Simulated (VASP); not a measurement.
Run report: TaN, single-point calculation

- system: TaN (6 atoms in the cell)
- method: Kohn-Sham DFT of a periodic cell, r2SCAN, VASP PAW PBE potentials, minimal, no spin polarisation (VASP 6.6.1)

The structure derives from an entry of the Crystallography Open Database. It belongs to a series of runs on one base structure; here: ENAUG = 300; atoms moved at random by about 0.02 A.

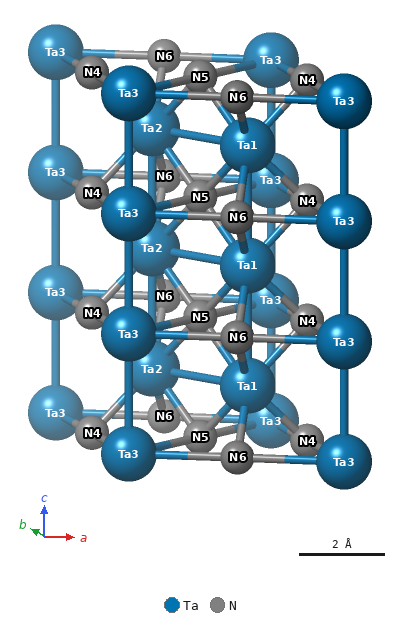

The structure as given in the input (ball-and-stick view of the cell of the calculation, repeated 1 × 1 × 3, seen slightly off an axis; atoms are numbered from 1 in the order of the input).

## Summary

- outcome: converged
- space group (tolerance 0.01 Å): P1 (1)
- electrons treated: 30
- free energy: −178.5178 eV
- Fermi energy: 8.643 eV
- gap on the k-point mesh: none (metallic)
- pressure: 4.95 GPa
- largest force (length of the vector): 0.774 eV/Å
- hardware: 1 thread of Intel Xeon (Emerald Rapids), 360 GiB of memory available, shared host
- wall time: 2.6 min
- peak memory: 0.2 GiB

## Remarks

Settings noted for this run: ENAUG = 300; atoms moved at random by about 0.02 A. The settings depart from the standard set-up of this series, which can bear on the numbers. Spin–orbit coupling is left out, which matters for Ta.

## INCAR
```
SYSTEM = TaN
PREC = Medium
ENCUT = 500
EDIFF = 1E-6
ISMEAR = 0
SIGMA = 0.02
LREAL = .FALSE.
LASPH = .TRUE.
NELM = 80
ALGO = Normal
ISIF = 2
LWAVE = .FALSE.
LCHARG = .FALSE.
METAGGA = R2SCAN
LMIXTAU = .TRUE.
NBANDS = 24
ENAUG = 300
```

## KPOINTS
```
Automatic mesh
0
G
  5 5 7
  0 0 0
```

## POSCAR
```
TaN
1.0
    5.1910000000      0.0000000000      0.0000000000
   -2.5955000000      4.4955378710      0.0000000000
    0.0000000000      0.0000000000      2.9080000000
Ta N
3 3
Direct
    0.6654090000      0.3359600000      0.4958320000
    0.3344690000      0.6686330000      0.5014190000
   -0.0006780000      0.0005330000     -0.0006130000
   -0.0026490000      0.5001340000      0.0022530000
    0.4993140000      0.4967680000      0.0017470000
    0.5029570000      0.0004110000      0.0015170000
```

Run as:
```bash
cat potpaw_PBE.64/Ta/POTCAR potpaw_PBE.64/N/POTCAR > POTCAR
mpirun -np 1 vasp_std > vasp.out
```

## OSZICAR
```
N       E                     dE             d eps       ncg     rms          rms(c)
DAV:   1    -0.354590222472E+00   -0.35459E+00   -0.14440E+04  4224   0.116E+03
DAV:   2    -0.181982542106E+03   -0.18163E+03   -0.17216E+03  6056   0.245E+02
DAV:   3    -0.191996958729E+03   -0.10014E+02   -0.98735E+01  5600   0.597E+01
DAV:   4    -0.192156947826E+03   -0.15999E+00   -0.15941E+00  5736   0.756E+00
DAV:   5    -0.192160086556E+03   -0.31387E-02   -0.31337E-02  6104   0.795E-01    0.444E+01
DAV:   6    -0.177687990664E+03    0.14472E+02   -0.41769E+01  5760   0.331E+01    0.202E+01
DAV:   7    -0.178263530653E+03   -0.57554E+00   -0.41180E+00  5728   0.122E+01    0.110E+01
DAV:   8    -0.178050130684E+03    0.21340E+00   -0.14270E+00  5304   0.756E+00    0.276E+00
DAV:   9    -0.178389533620E+03   -0.33940E+00   -0.64483E-01  5064   0.545E+00    0.694E-01
DAV:  10    -0.178512673065E+03   -0.12314E+00   -0.10730E-01  5336   0.253E+00    0.478E-01
DAV:  11    -0.178501137609E+03    0.11535E-01   -0.14997E-02  5224   0.990E-01    0.277E-01
DAV:  12    -0.178514730992E+03   -0.13593E-01   -0.13233E-02  5280   0.950E-01    0.967E-02
DAV:  13    -0.178517754850E+03   -0.30239E-02   -0.12878E-03  5304   0.305E-01    0.412E-02
DAV:  14    -0.178517772844E+03   -0.17995E-04   -0.75025E-05  6264   0.589E-02    0.266E-02
DAV:  15    -0.178517705387E+03    0.67457E-04   -0.71959E-05  5264   0.771E-02    0.139E-02
DAV:  16    -0.178517783958E+03   -0.78571E-04   -0.19023E-05  5384   0.398E-02    0.257E-03
DAV:  17    -0.178517778763E+03    0.51951E-05   -0.19390E-06  4456   0.103E-02    0.128E-03
DAV:  18    -0.178517780845E+03   -0.20822E-05   -0.15763E-07  3648   0.316E-03    0.771E-04
DAV:  19    -0.178517780753E+03    0.92074E-07   -0.62393E-08  3512   0.171E-03
   1 F= -.17851778E+03 E0= -.17851754E+03  d E =-.478626E-03
```

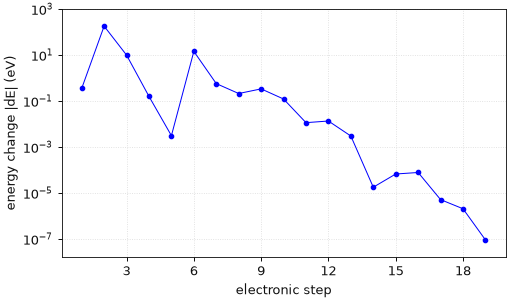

Convergence of the self-consistent field: energy change |dE| against the electronic step. It takes 19 electronic steps. The density is held fixed in the first few steps, and dE rises again when its update begins.

## Parts of OUTCAR
```
SYSTEM = TaN
   PREC = Medium
   ENCUT = 500
   EDIFF = 1E-6
   ISMEAR = 0
   LREAL = .FALSE.
   LASPH = .TRUE.
   NELM = 80
   ISIF = 2
   METAGGA = R2SCAN

 Found     88 irreducible k-points:

 Following reciprocal coordinates:
            Coordinates               Weight
  0.000000  0.000000  0.000000      1.000000
  0.200000  0.000000  0.000000      2.000000
  0.000000  0.200000  0.000000      2.000000
 -0.200000  0.200000  0.000000      2.000000
  0.400000  0.000000  0.000000      2.000000
  0.000000  0.400000  0.000000      2.000000
   k-points           NKPTS =     88   k-points in BZ     NKDIM =     88   number of bands    NBANDS=     24
   number of dos      NEDOS =    301   number of ions     NIONS =      6
   total plane-waves  NPLWV =  12544
   dimension x,y,z NGX =    28 NGY =   28 NGZ =   16
   dimension x,y,z NGXF=    30 NGYF=   30 NGZF=   16
   ions per type =               3   3
   NGX,Y,Z   is equivalent  to a cutoff of   8.97,  8.97,  9.15 a.u.
   NGXF,Y,Z  is equivalent  to a cutoff of   9.61,  9.61,  9.15 a.u.
 SYSTEM =  TaN
   PREC   = medium    normal or accurate (medium, high low for compatibility)
   ISTART =      0    job   : 0-new  1-cont  2-samecut
   ICHARG =      2    charge: 1-file 2-atom 10-const
   ISPIN  =      1    spin polarized calculation?
   LNONCOLLINEAR =      F non collinear calculations
   LSORBIT =      F    spin-orbit coupling
   LASPH  =      T    aspherical Exc in radial PAW
   ENCUT  =  500.0 eV  36.75 Ry    6.06 a.u.   9.46  9.46  5.30*2*pi/ulx,y,z
   NELM   =     80;   NELMIN=  2; NELMDL= -5     # of ELM steps
   EDIFF  = 0.1E-05   stopping-criterion for ELM
   LREAL  =      F    real-space projection
   EDIFFG = 0.1E-04   stopping-criterion for IOM
   NSW    =      0    number of steps for IOM
   IBRION =     -1    ionic relax: 0-MD 1-quasi-New 2-CG
   NFREE  =      0    steps in history (QN), initial steepest desc. (CG)
   ISIF   =      2    stress and relaxation
   ISYM   =      2    0-nonsym 1-usesym 2-fastsym
   POTIM  = 0.5000    time-step for ionic-motion
   TEBEG  =    0.0;   TEEND  =   0.0 temperature during run
   PSTRESS=    0.0 pullay stress
   NELECT =      30.0000    total number of electrons
   NUPDOWN=      -1.0000    fix difference up-down
   EMIN   =  10.00;   EMAX   =-10.00  energy-range for DOS
   EFERMI =   0.00;   METHOD = LEGACY
   ISMEAR =     0;   SIGMA  =   0.02  broadening in eV -4-tet -1-fermi 0-gaus
   EFERMI_NEDOS =   21; number of points for ismear=-14 and -15
   IALGO  =     38    algorithm
   IMIX   =      4    mixing-type and parameters
     AMIX     =   0.40;   BMIX     =  1.00
     AMIX_MAG =   1.60;   BMIX_MAG =  1.00
  volume/ion in A,a.u.               =      11.31        76.33
  Fermi-wavevector in a.u.,A,eV,Ry     =   1.247114  2.356704 21.161057  1.555294
  Thomas-Fermi vector in A             =   2.381261
   LORBIT       =      0    0 simple, 1 ext, 2 COOP (PROOUT), +10 PAW based schemes
   METAGGA = R2SCAN    functional components
   LHFCALC =     F    Hartree Fock is set to
   AEXX    =    0.0000 exact exchange contribution
   IVDW    =     0    specifies the selected vdW correction
   LEPSILON=     F    determine dielectric tensor
   LRPA    =     F    only Hartree local field effects (RPA)
 non-spin polarized calculation
 Gauss-broadening in eV      SIGMA  =   0.02
  energy-cutoff  :      500.00
  volume of cell :       67.86
 maximum number of plane-waves:      1763
   NGX = 19   NGY = 19   NGZ = 11

 number of electron      29.9999380 magnetization

 Free energy of the ion-electron system (eV)
  ---------------------------------------------------
  ext. energy  EPLUGINS =         0.00000000
  ---------------------------------------------------
  free energy    TOTEN  =      -178.51778075 eV

  energy without entropy =     -178.51730213  energy(sigma->0) =     -178.51754144

 E-fermi :   8.6425     XC(G=0): -13.7426     alpha+bet :-14.6650

 val. band max:        8.6369688556   @ k =   0.0000   0.2000   0.4286
 cond. band min:       8.6560321245   @ k =  -0.2000   0.2000   0.4286
 fundamental gap:      0.0190632689
 Fermi energy:         8.6425115507

 k-point     1 :       0.0000    0.0000    0.0000
  band No.  band energies     occupation
      1     -11.1287      2.00000
      2      -8.0429      2.00000
      3      -8.0211      2.00000
      4      -2.2269      2.00000
      5       0.8345      2.00000
      6       0.8531      2.00000
      7       1.7758      2.00000
      8       1.8935      2.00000
      9       2.5757      2.00000
     10       4.9372      2.00000
     11       5.0852      2.00000
     12       5.0893      2.00000
     13       5.6924      2.00000
     14       6.2490      2.00000
     15       7.2190      2.00000
     16       7.2336      2.00000
     17       9.2526      0.00000
     18       9.2933      0.00000
     19       9.9312      0.00000
     20      10.6408      0.00000
     21      10.6782      0.00000
     22      11.6280      0.00000
     23      11.6855      0.00000
     24      11.7047      0.00000

 k-point     2 :       0.2000    0.0000    0.0000
  band No.  band energies     occupation
      1     -10.9104      2.00000
      2      -8.4117      2.00000
      3      -8.0150      2.00000
      4      -1.6679      2.00000
      5       0.2272      2.00000
      6       1.0100      2.00000
      7       1.7577      2.00000
      8       2.0404      2.00000
      9       2.9049      2.00000
     10       4.1913      2.00000
     11       4.2179      2.00000
     12       4.4857      2.00000
     13       5.1282      2.00000
     14       6.7658      2.00000
     15       7.6151      2.00000
     16       8.8685      0.00000
     17       9.5292      0.00000
     18       9.5639      0.00000
     19       9.8532      0.00000
     20      10.8465      0.00000
     21      10.9113      0.00000
     22      11.5133      0.00000
     23      11.8656      0.00000
     24      12.1022      0.00000

 k-point     3 :       0.0000    0.2000    0.0000
  band No.  band energies     occupation
      1     -10.9092      2.00000
      2      -8.4202      2.00000
      3      -8.0083      2.00000
      4      -1.6650      2.00000
      5       0.2303      2.00000
      6       1.0049      2.00000
      7       1.7798      2.00000
      8       2.0173      2.00000
      9       2.9004      2.00000
     10       4.1726      2.00000
     11       4.2343      2.00000
     12       4.4847      2.00000
     13       5.1341      2.00000
     14       6.7689      2.00000
     15       7.6151      2.00000
     16       8.8713      0.00000
     17       9.5185      0.00000
     18       9.5558      0.00000
     19       9.8645      0.00000
     20      10.8381      0.00000
     21      10.9269      0.00000
     22      11.5180      0.00000
     23      11.8651      0.00000
     24      12.1099      0.00000

 k-point     4 :      -0.2000    0.2000    0.0000
  band No.  band energies     occupation
      1     -10.9068      2.00000
      2      -8.4354      2.00000
      3      -7.9969      2.00000
      4      -1.6575      2.00000
      5       0.2386      2.00000
      6       0.9914      2.00000
      7       1.8578      2.00000
      8       1.9373      2.00000
      9       2.8926      2.00000
     10       4.1795      2.00000
     11       4.2170      2.00000
     12       4.4829      2.00000
     13       5.1443      2.00000
     14       6.7802      2.00000
     15       7.6162      2.00000
     16       8.8729      0.00000
     17       9.5015      0.00000
     18       9.5499      0.00000
     19       9.8817      0.00000
     20      10.8407      0.00000
     21      10.9346      0.00000
     22      11.5256      0.00000
     23      11.8662      0.00000
     24      12.1179      0.00000

 k-point     5 :       0.4000    0.0000    0.0000
  band No.  band energies     occupation
      1     -10.3767      2.00000
      2      -9.1648      2.00000
      3      -7.9752      2.00000
      4      -0.7187      2.00000
      5      -0.2665      2.00000
      6       1.5216      2.00000
      7       1.7191      2.00000
      8       2.0561      2.00000
      9       2.4595      2.00000
     10       2.6608      2.00000
     11       3.6497      2.00000
     12       4.5234      2.00000
     13       5.1748      2.00000
     14       6.7311      2.00000
     15       7.8822      2.00000
     16       9.2901      0.00000
     17      10.0962      0.00000
     18      10.5054      0.00000
     19      10.8987      0.00000
     20      11.0497      0.00000
     21      11.0624      0.00000
     22      11.4889      0.00000
     23      12.1046      0.00000
     24      12.2710      0.00000

 k-point     6 :       0.0000    0.4000    0.0000
  band No.  band energies     occupation
      1     -10.3690      2.00000
      2      -9.1806      2.00000
      3      -7.9683      2.00000
      4      -0.7066      2.00000
      5      -0.2637      2.00000
      6       1.5115      2.00000
      7       1.7469      2.00000
      8       2.0373      2.00000
      9       2.4236      2.00000
     10       2.6655      2.00000
     11       3.6538      2.00000
     12       4.5230      2.00000
     13       5.1832      2.00000
     14       6.7483      2.00000
     15       7.8684      2.00000
     16       9.2880      0.00000
     17      10.0891      0.00000
     18      10.5067      0.00000
     19      10.9013      0.00000
     20      11.0509      0.00000
     21      11.0573      0.00000
     22      11.4883      0.00000
     23      12.1102      0.00000
     24      12.2745      0.00000

 [... further k-points ...]

------------------------ aborting loop because EDIFF is reached ----------------------------------------

  FORCE on cell =-STRESS in cart. coord.  units (eV):
  Direction    XX          YY          ZZ          XY          YZ          ZX
  --------------------------------------------------------------------------------------
  -------------------------------------------------------------------------------------
  Total        2.6388824      2.5248514      1.1311194     -0.2049567     -0.0202018      0.0107431
  in kB       62.3022197     59.6100253     26.7049599     -4.8388889     -0.4769509      0.2536372
  external PRESSURE =      49.5390683 kB  Pullay stress =       0.0000000 kB

 VOLUME and BASIS-vectors are now :
 -----------------------------------------------------------------------------
  energy-cutoff  :      500.00
  volume of cell :       67.86
      direct lattice vectors                 reciprocal lattice vectors
     5.191000000  0.000000000  0.000000000     0.192641110  0.111221396  0.000000000
    -2.595500000  4.495537871  0.000000000     0.000000000  0.222442793  0.000000000
     0.000000000  0.000000000  2.908000000     0.000000000  0.000000000  0.343878955

 POSITION                                       TOTAL-FORCE (eV/Angst)
 -----------------------------------------------------------------------------------
      2.58215      1.51032      1.44188         0.351221     -0.353920      0.403221
      0.00079      3.00586      1.45813        -0.126895     -0.248560      0.019837
      5.18610      0.00240      2.90622        -0.062065      0.038787      0.056628
      3.87915      2.24837      0.00655         0.369460      0.356017     -0.182523
      1.30258      2.23324      0.00508        -0.729241      0.201064     -0.165784
      2.60978      0.00185      0.00441         0.197520      0.006611     -0.131379
 -----------------------------------------------------------------------------------
    total drift:                                0.000183      0.000649      0.004492

  FREE ENERGIE OF THE ION-ELECTRON SYSTEM (eV)
  ---------------------------------------------------
  free  energy   TOTEN  =      -178.5177807530 eV

  energy  without entropy=     -178.5173021270  energy(sigma->0) =     -178.51754144
```

## CONTCAR
```
TaN
   1.00000000000000
     5.1909999999999998    0.0000000000000000    0.0000000000000000
    -2.5954999999999999    4.4955378709999998    0.0000000000000000
     0.0000000000000000    0.0000000000000000    2.9079999999999999
  Ta              N
     3     3
Direct
     0.6654089999999968    0.3359600000000000    0.4958320000000001
     0.3344689999999986    0.6686329999999998    0.5014189999999985
     0.9993219999999994    0.0005329999999972    0.9993869999999987
     0.9973510000000019    0.5001340000000027    0.0022530000000032
     0.4993139999999983    0.4967680000000030    0.0017470000000017
     0.5029570000000021    0.0004109999999997    0.0015169999999998

  0.00000000E+00  0.00000000E+00  0.00000000E+00
  0.00000000E+00  0.00000000E+00  0.00000000E+00
  0.00000000E+00  0.00000000E+00  0.00000000E+00
  0.00000000E+00  0.00000000E+00  0.00000000E+00
  0.00000000E+00  0.00000000E+00  0.00000000E+00
  0.00000000E+00  0.00000000E+00  0.00000000E+00
```
